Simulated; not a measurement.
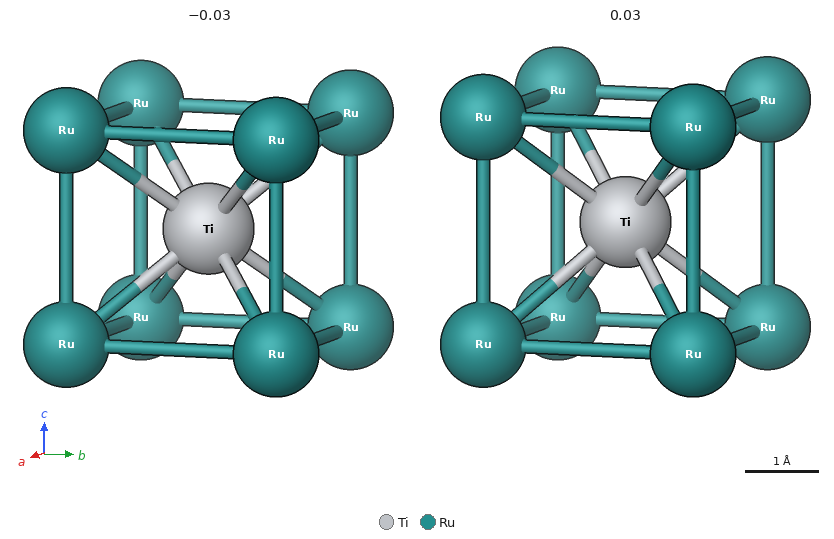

A crystal of TiRu (set up in Pm-3m), under strain along c alone (the other axes held, atoms fixed by symmetry), with energies (extrapolated to zero smearing) counted from the relaxed crystal, which is the row at zero. The picture shows the first and the last member. A ball-and-stick model of the cell of the calculation, seen slightly off an axis.

Computed with an electronic-structure code: DFT r2SCAN, scalar-relativistic, plane waves, PAW. Settings: plane-wave cutoff 500 eV; k-point mesh 14 × 14 × 14; occupations gaussian; smearing width 0.1 eV; no spin polarisation.

| strain | energy (meV/atom) | a (Å) | c (Å) |
| --- | --- | --- | --- |
| −0.03 | 19.57 | 3.066 | 2.974 |
| −0.02 | ? | ? | ? |
| −0.01 | 2.06 | 3.066 | 3.035 |
| 0.0 | 0.00 | 3.066 | 3.066 |
| 0.01 | 2.00 | 3.066 | 3.097 |
| 0.02 | 7.78 | 3.066 | 3.127 |
| 0.03 | 17.10 | 3.066 | 3.158 |

**Fill in the missing row.**

A parabola through three neighbouring rows (−0.03, −0.01, 0.0) gives, with Lagrange weights, (0.3333)(19.57) + (1.0000)(2.06) + (−0.3333)(0.00) = 8.58 meV/atom. The calculation gives 8.48 meV/atom (a = 3.066 Å, c = 3.005 Å). The estimate is 0.10 meV/atom too high. From the first member to the last: Ru–Ru 2.974 → 3.158 Å, Ti–Ti 2.974 → 3.158 Å, Ru–Ti 2.629 → 2.682 Å.

The whole series:

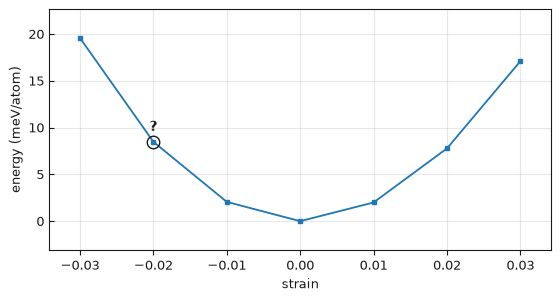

Timing: 6 of the runs behind this (r2SCAN single point; inputs of 2 atoms) took 6 to 9.9 s of wall time each (median 7.3 s), on one thread (processor not recorded). The program was a development build.
